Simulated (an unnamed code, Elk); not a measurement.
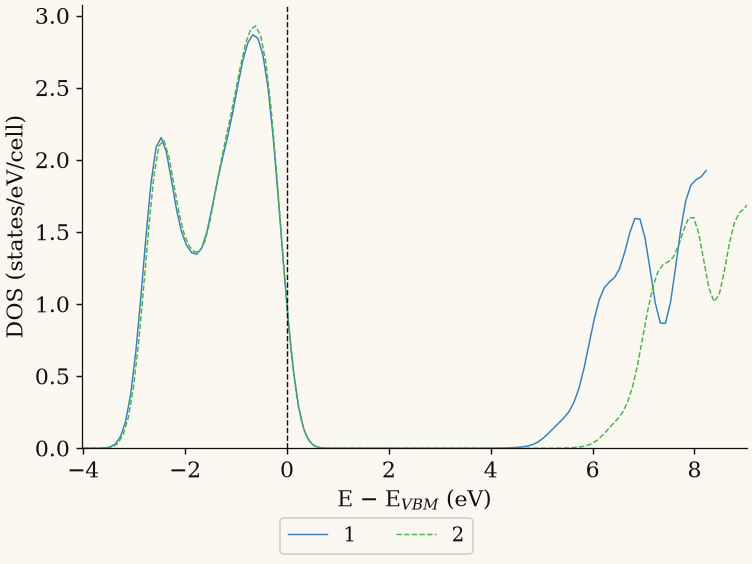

Total densities of states of rocksalt LiBr, space group Fm-3m, 2 atoms in the primitive cell (cubic a = 5.501 Å), by two methods on the same cell. The DOS curves are built from the levels of the k mesh with Gaussians 0.55 eV wide, which also blur the band edges; ripples of that width can come from the mesh. Each is counted from its own valence-band top.

Q: Which curve is which? The methods: r2SCAN (unnamed-code LAPW), LDA (Elk).

A: 1 is LDA (Elk); 2 is r2SCAN (unnamed-code LAPW). LDA (Elk) gives a gap of 4.64 eV and r2SCAN (unnamed-code LAPW) gives a gap of 5.82 eV.

Settings. LDA (Elk): all-electron APW+lo, no spin polarisation, no spin-orbit coupling, 8×8×8 k mesh, Fermi-Dirac smearing of 0.05 eV (Elk 11.2.3 (patched build)). r2SCAN (unnamed-code LAPW): all-electron LAPW, no spin polarisation, no spin-orbit coupling, 8×8×8 k mesh, Fermi-Dirac smearing of 0.05 eV (unnamed code).

Gaps are the smallest over all k points computed. The two runs differ in program as well. Spin-orbit coupling is left out, which matters for Br. LDA, GGA and most meta-GGA functionals understate gaps.

Wall times with 2 atoms in the input: r2SCAN band structure in the unnamed code, 7.7 s on one thread, on Arm Neoverse V1. The hosts were shared, so the times are rough. The unnamed code was a development build.
